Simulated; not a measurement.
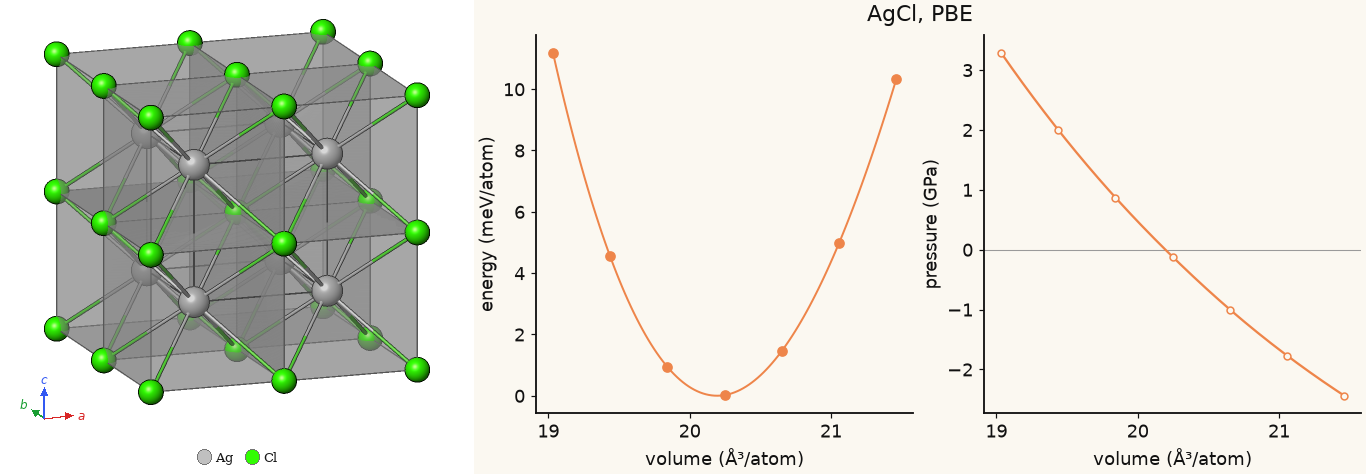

The picture above shows the energy and pressure against volume for AgCl, space group Pm-3m (No. 221). The conventional cell is drawn beside the plot.

Structure:
```yaml
crystal:
  lattice:
    - [3.43397, 0.00000, 0.00000]
    - [0.00000, 3.43397, 0.00000]
    - [0.00000, 0.00000, 3.43397]
  atoms:
    - { symbol: Ag, position: [0.00000, 0.00000, 0.00000] }
    - { symbol: Cl, position: [0.50000, 0.50000, 0.50000] }
```

How it was computed, with an electronic-structure code: plane-wave DFT, no spin polarisation; energies at scaled volumes of the given cell, shape and fractions fixed, counted from the fit's minimum, third-order Birch-Murnaghan fit. Level: PBE.

- k mesh: 8×8×8
- occupations: Fermi–Dirac
- smearing width: 0.05 eV
- potentials: built-in PAW
- wave cutoff: 420 eV
- density cutoff: 1680 eV

### What equilibrium volume and bulk modulus follow from the curve?

A third-order Birch–Murnaghan fit gives V0 = 20.19 Å³/atom, B0 = 47.3 GPa and B′ = 5.4.

### How does the pressure vary with volume?

It falls from 3.29 GPa at volume 19.03 Å³/atom to −2.44 GPa at 21.46 Å³/atom, and changes sign near 20.20 Å³/atom.

The computed values:

```csv
volume (Å³/atom),energy (meV/atom),pressure (GPa)
19.03,11.19,3.29
19.44,4.55,2.00
19.84,0.94,0.87
20.25,0.02,-0.12
20.65,1.46,-1.00
21.06,4.98,-1.77
21.46,10.32,-2.44
```

Timing: the PBE equation of state behind this (2 atoms in its input) took 7.1 s on 2 threads of Arm Neoverse V1. The host was shared, and the program was a development build.
